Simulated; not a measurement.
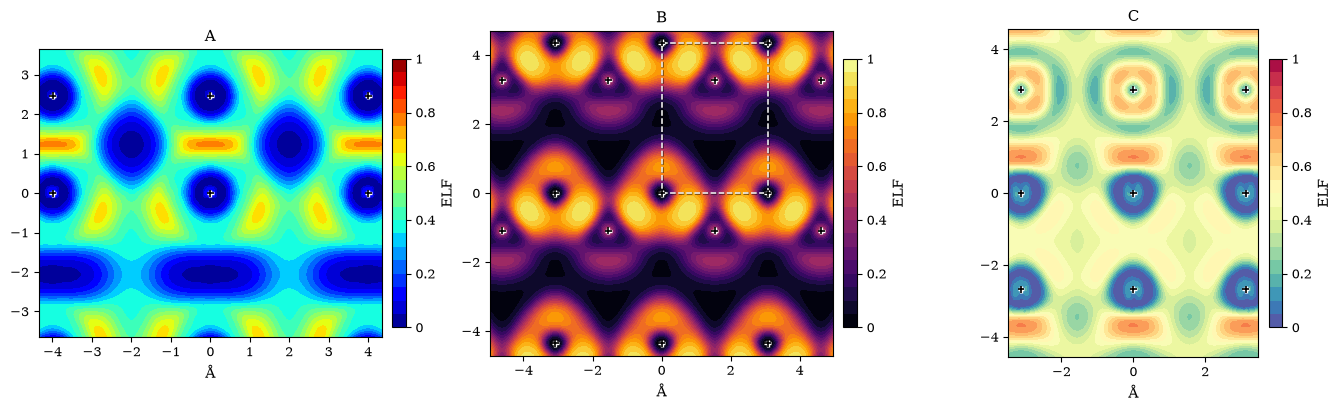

The electron localisation function of 3 systems, each on a plane through atoms (crosses mark nuclei in the plane).

These are results of DFT PBEsol, scalar-relativistic, plane waves, PAW, not measurements.

System 1: Ge, the (010) plane of the conventional cell. Space group P6₃/mmc; a cell that goes back to a database of computed crystals (as listed there, or changed since), not necessarily the ambient phase.

System 2: SiC (interface cell), the (001) plane of the calculation cell. 

```yaml
crystal:
  lattice:
    - [3.08075, 0.00000, 0.00000]
    - [0.00000, 4.35684, 0.00000]
    - [0.00000, 0.00000, 18.64344]
  atoms:
    - { symbol: Si, position: [0.00000, 0.04606, 0.00535] }
    - { symbol: C, position: [0.00000, 0.79711, 0.08720] }
    - { symbol: Si, position: [0.50000, 0.54871, 0.08238] }
    - { symbol: C, position: [0.50000, 0.29753, 0.16530] }
    - { symbol: Si, position: [0.00000, 0.04841, 0.16852] }
    - { symbol: C, position: [0.00000, 0.79753, 0.25137] }
    - { symbol: Si, position: [0.50000, 0.54841, 0.24814] }
    - { symbol: C, position: [0.50000, 0.29711, 0.32947] }
    - { symbol: Si, position: [0.00000, 0.04871, 0.33429] }
    - { symbol: C, position: [0.00000, 0.79823, 0.41910] }
    - { symbol: Si, position: [0.50000, 0.54606, 0.41132] }
    - { symbol: Si, position: [0.50000, 0.20394, 0.50535] }
    - { symbol: C, position: [0.00000, 0.95177, 0.49756] }
    - { symbol: Si, position: [0.00000, 0.70129, 0.58238] }
    - { symbol: C, position: [0.50000, 0.45289, 0.58720] }
    - { symbol: Si, position: [0.50000, 0.20159, 0.66852] }
    - { symbol: C, position: [0.00000, 0.95247, 0.66530] }
    - { symbol: Si, position: [0.00000, 0.70159, 0.74814] }
    - { symbol: C, position: [0.50000, 0.45247, 0.75137] }
    - { symbol: Si, position: [0.50000, 0.20129, 0.83429] }
    - { symbol: C, position: [0.00000, 0.95289, 0.82947] }
    - { symbol: Si, position: [0.00000, 0.70394, 0.91132] }
    - { symbol: C, position: [0.50000, 0.45177, 0.91910] }
    - { symbol: C, position: [0.50000, 0.29823, 0.99756] }
```

System 3: Al$_{2}$Ru, the (010) plane of the conventional cell. Space group I4/mmm; a cell that goes back to a database of computed crystals (as listed there, or changed since), not necessarily the ambient phase; computed without spin polarisation.

```
Al Ru
1.0
     3.12478    0.00000    0.00000
     0.00000    3.12478    0.00000
     0.00000    0.00000    8.41254
Al Ru
4 2
Direct
  0.00000 0.00000 0.65893
  0.50000 0.50000 0.15893
  0.00000 0.00000 0.34107
  0.50000 0.50000 0.84107
  0.00000 0.00000 0.00000
  0.50000 0.50000 0.50000
```

**Match each panel to its system.**

Panel A is system 1, Ge: the plane holds Ge. Ge–Ge (2.47 Å): the ELF peaks at about 0.75 between the atoms. Panel B is system 2, SiC: the plane holds C and Si. Si–C (1.89 Å): the ELF peaks at about 0.95 between the atoms (a shared electron pair). Panel C is system 3, Al$_{2}$Ru: the plane holds Al and Ru. Al–Al (2.67 Å): the ELF is about 0.50 at the midpoint.

Timing: 3 timed runs behind this (PBEsol cell relaxation; inputs of 3 to 24 atoms) took 24 s to 6 min of wall time each, on 1 to 2 threads of AMD EPYC 7R43 (Zen 3) or Intel Xeon Platinum 8259CL (Skylake/Cascade Lake). Launch command of the longest: `dft run input.yaml --threads 2 --pin off --max-ram 5120MiB --backend cpu --events-out ev --progress --plain --runs-dir out`. The hosts were shared, so the times are rough. The program was a development build.
